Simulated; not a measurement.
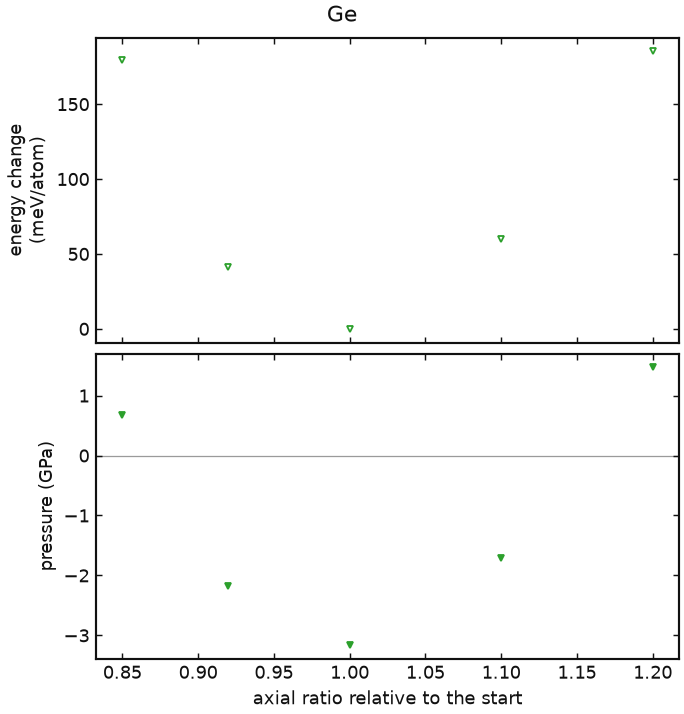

**Figure.** Energy change and pressure against relative axial ratio for Ge, space group Cmmm (No. 65).

The energy change is 179 meV/atom at relative axial ratio 0.85 and 185 meV/atom at 1.20; the lowest computed point is at relative axial ratio 1.00 (0 meV/atom), and no other minimum shows. The pressure goes from 0.668 GPa at relative axial ratio 0.85 to 1.470 GPa at 1.20, not monotonically, with a low of −3.157 GPa at 1.00, and changes sign near 0.87 and 1.15.

Method: deformation of a crystal at fixed volume, lengths along the axis scaled against those across it, fractional coordinates fixed, by plane-wave density functional theory with PAW datasets, free energies less that of the undisturbed cell, pressure positive in compression; scalar-relativistic. Level: r2SCAN, no spin polarisation.

- wave cutoff: 500 eV
- k mesh: 22×22×20
- occupations: Gaussian
- smearing width: 0.15 eV
- k shift: (0, 0, 0) (mesh steps)
- start: as given
- path: axial
- axis direction: (0, 0, 1) (Cartesian unit vector)

Starting cell:
```
CELL_PARAMETERS angstrom
1.39715 -2.60052 0.00000
1.39715 2.60052 0.00000
0.00000 0.00000 2.69823
ATOMIC_POSITIONS crystal
Ge 0.50000 0.50000 0.00000
```

Limits of the calculation: reference crystal is not relaxed; the atomic fractions, and in a volume scan the shape, are frozen while scaling, which makes layered, chain and framework solids too stiff.

Timing: 5 of the runs behind this (r2SCAN single point) took 34 to 57 s of wall time each (median 36 s), on one thread of Intel Xeon Platinum 8259CL (Skylake/Cascade Lake). Launch command: `dft run input.yaml --threads 1 --pin off --max-ram 2560MiB --backend cpu --events-out ev --progress --plain --runs-dir out`. The hosts were shared, and the program was a development build.
